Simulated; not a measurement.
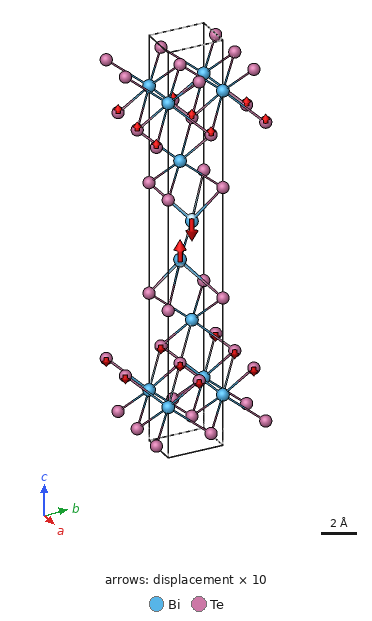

A relaxation of crystalline BiTe (set up in P-3m1). The starting structure is drawn faded, the final one solid; red arrows show the displacements, magnified 10 times.

The picture is a ball-and-stick view of the cell of the calculation, seen slightly off an axis.

Theory: DFT, PBE, plane-wave PAW, default files, scalar-relativistic, frozen cores. (plane-wave cutoff 420 eV; k-point mesh 9 × 9 × 2; occupations fermi dirac; smearing width 0.05 eV; no spin polarisation; potentials kind: paw, frozen_core: stored; atoms relaxed in a fixed cell; force threshold 0.02 eV/Å; at most 60 steps)

Q: What did the optimiser do to the structure, and how much energy did it gain?

A: The energy falls by 17.4 meV per atom in 4 geometry steps. The largest force component goes from 1.3 to 0.0049 eV/Å. The largest moves, 0.14 Å, are those of Bi atoms. By element the largest moves are Bi 0.14 Å, Te 0.06 Å. The cell stays as it was. Some distances before and after: Bi–Bi 3.217 → 3.059 Å, Bi–Te 3.445 → 3.530 Å, Bi–Te 3.284 → 3.255 Å, Bi–Te 3.213 → 3.239 Å. Bond angles that change, for instance: Bi–Bi–Bi 86.8° → 92.6°, Bi–Bi–Te 175.3° → 169.7°, Bi–Te–Bi 79.8° → 77.6°. The space group stays P-3m1 (No. 164). The run took 2.8 min on 1 thread of Intel(R) Xeon(R) 6975P-C (Granite Rapids), on a shared host, peak memory 1.2 GiB.
